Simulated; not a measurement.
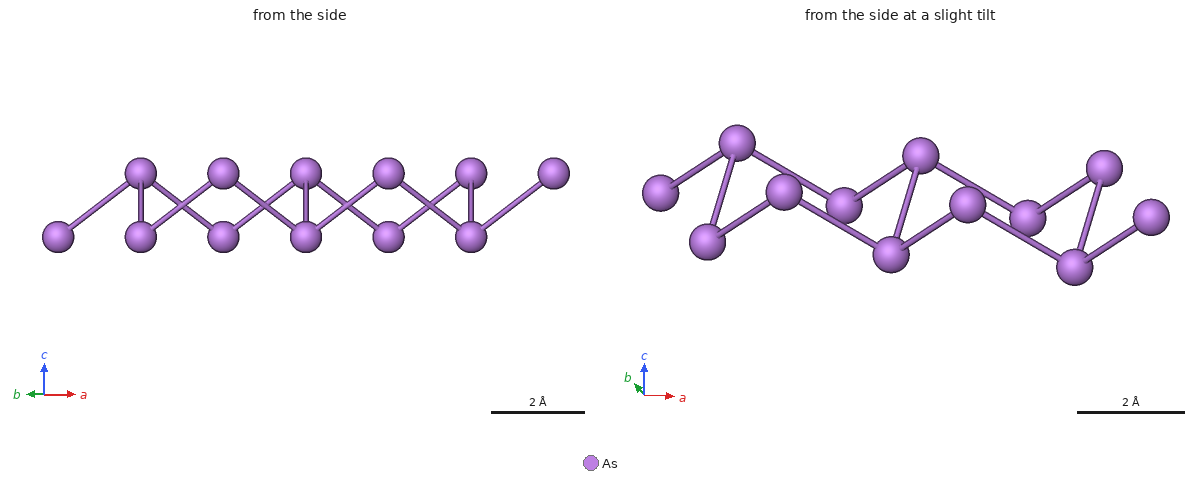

A ball-and-stick picture of a periodic sheet, seen from the side and from the side at a slight tilt. The surface normal points up in side views; the vacuum is left out. 3×2 cells are drawn in the plane, with atoms at the edges repeated.

The cell holds 2 As.

> What is its extent along the surface normal?

About 1.4 Å from the lowest to the highest atom.

> What is the order of the atomic planes, starting from the top?

Two planes: As / As.

> What is bonded to what?

Each As atom has three As in a trigonal pyramidal arrangement at about 2.5 Å around it. The contacts within bonding distance build As layers parallel to the surface.

Origin of the cell: a structure based on an entry of the Crystallography Open Database, from which a slab or single sheet was cut. The cell was then strained or its atoms displaced on purpose. The atoms were relaxed in a fixed cell with DFT PBE+D3(BJ), scalar-relativistic, plane waves, PAW.

Run time: the PBE+D3(BJ) relaxation behind this (2 atoms in its input) took 37 s of wall time on one thread (processor not recorded). Command: `dft run input.yaml --threads 1 --pin off --max-ram 3072MiB --backend cpu --events-out ev --progress --plain --runs-dir out`. The program was a development build.
